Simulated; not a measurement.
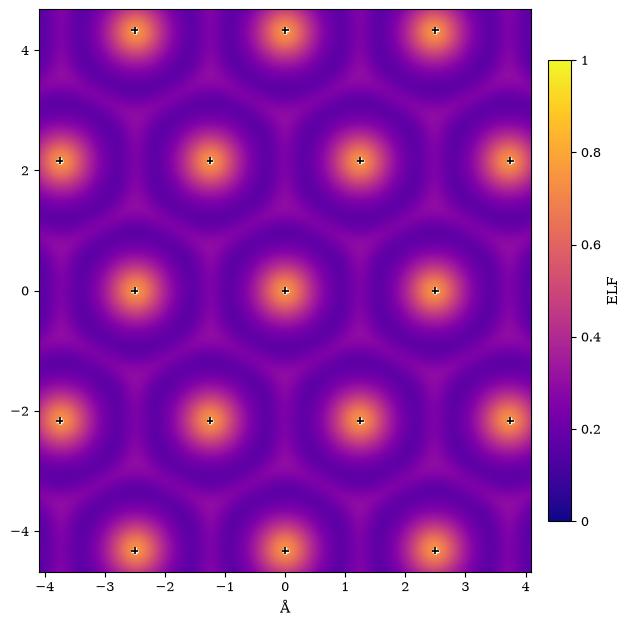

The ELF on a plane through atoms (crosses mark nuclei in the plane).

These are results of DFT, PBE, PAW, plane waves, scalar-relativistic, not measurements.

Candidates:
A. MnHg, a = 3.31 Å, b = 3.31 Å, c = 3.31 Å, α = 90.00°, β = 90.00°, γ = 90.00°. Space group Pm-3m; spin-polarised.
B. Ni, a = 2.50 Å, b = 2.50 Å, c = 5.00 Å, α = 60.00°, β = 60.00°, γ = 60.00°. Space group Fm-3m; computed pressure about −4 GPa in this cell; computed without spin polarisation.

**Which system is this?**

Candidate B: Ni on the (100) plane of the calculation cell, which holds Ni. Ni–Ni (2.50 Å): the ELF is about 0.25 at the midpoint (no localised pair shows between them).

Of two timed runs behind this (inputs of 2 atoms), the shorter took 2.7 s of wall time and the longer 5.4 s, on 2 threads of Arm Neoverse V1. The hosts were shared, and the program was a development build.
